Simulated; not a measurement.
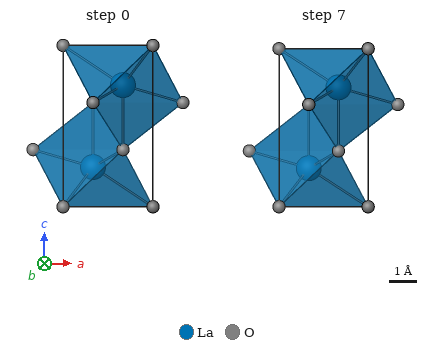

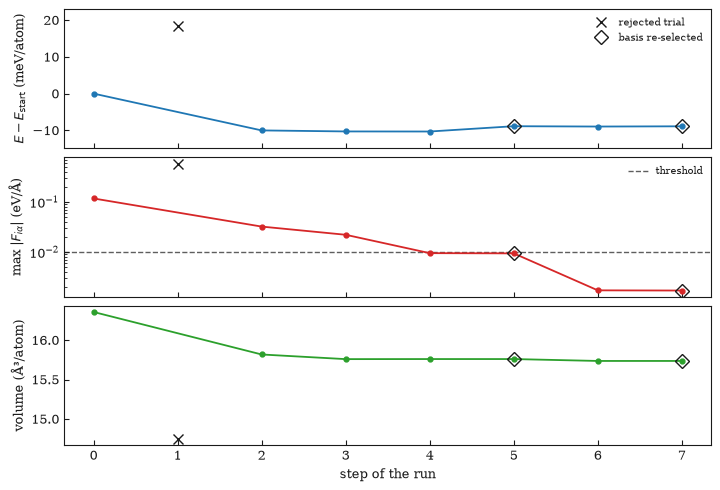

First and last geometry of a relaxation of crystalline La₂O₃ (set up in P-3m1), with the history of the run. Style: polyhedral. Shown: the cell of the calculation, along the b axis.

The run lets cell and atoms move.

Method: Kohn-Sham DFT of a periodic cell, PBEsol with D4, built-in PAW.

The input:
```yaml
crystal:
  lattice:
    - [3.930777878, 0.0, 0.0]
    - [-1.965388939, 3.404153499, 0.0]
    - [0.0, 0.0, 6.11195352]
  atoms:
    - { symbol: La, position: [0.3333333333, 0.6666666667, 0.24623568] }
    - { symbol: La, position: [0.6666666667, 0.3333333333, 0.75376432] }
    - { symbol: O, position: [0.0, 0.0, 0.0] }
    - { symbol: O, position: [0.3333333333, 0.6666666667, 0.64589065] }
    - { symbol: O, position: [0.6666666667, 0.3333333333, 0.35410935] }
hamiltonian:
  xc: pbesol
  pseudopotentials: { kind: paw }
  dispersion: d4
kpoints:
  mp_grid: { grid: [8, 8, 5] }
scf:
  occupations: { method: fermi_dirac, width: 0.05 }
output:
  forces: true
  stress: true
  eigenvalues: true
relax:
  f_tol: 0.01
  max_steps: 40
  cell: { stress_tol: 0.05 }
```

Launched with:
```bash
dft run input.yaml --threads 2 --pin off --max-ram 5632MiB --backend cpu --events-out ev --progress --plain --runs-dir out
```

Question: What do the curves and the structures tell?

Answer: It converged. Over 4 accepted moves (7 points after the start) the energy falls by 8.9 meV per atom. Largest force component: 0.12 eV/Å at the start, 0.0017 eV/Å at the end. The pressure goes from −4.65 to 0.00 GPa. The line search rejected the trial step at point 1 of the run, counted from 0. At 2 points the geometry stayed and the basis and grid were re-selected for the new cell (energy shift of 1.4 meV per atom at most each time). The largest moves relative to the cell, 0.011 Å, are those of La atoms. By element the largest moves are La 0.011 Å, O 0.005 Å. The volume changes by −3.8 %, with a = b 3.931 → 3.895 Å (−0.9 %), c 6.112 → 5.987 Å (−2.0 %). Near-neighbour distances that change, for instance: La–O 2.723 → 2.683 Å, La–O 2.443 → 2.409 Å, La–O 2.363 → 2.341 Å. The space group stays P-3m1 (No. 164). At step 1 the optimiser overshot: the energy rose above the start, and later steps came back.

The PBEsol+D4 cell relaxation behind this (5 atoms in its input) took 23 s (wall time) on 2 threads of Arm Neoverse V2, with a peak memory of 0.4 GiB. The host was shared, and the program was a development build.
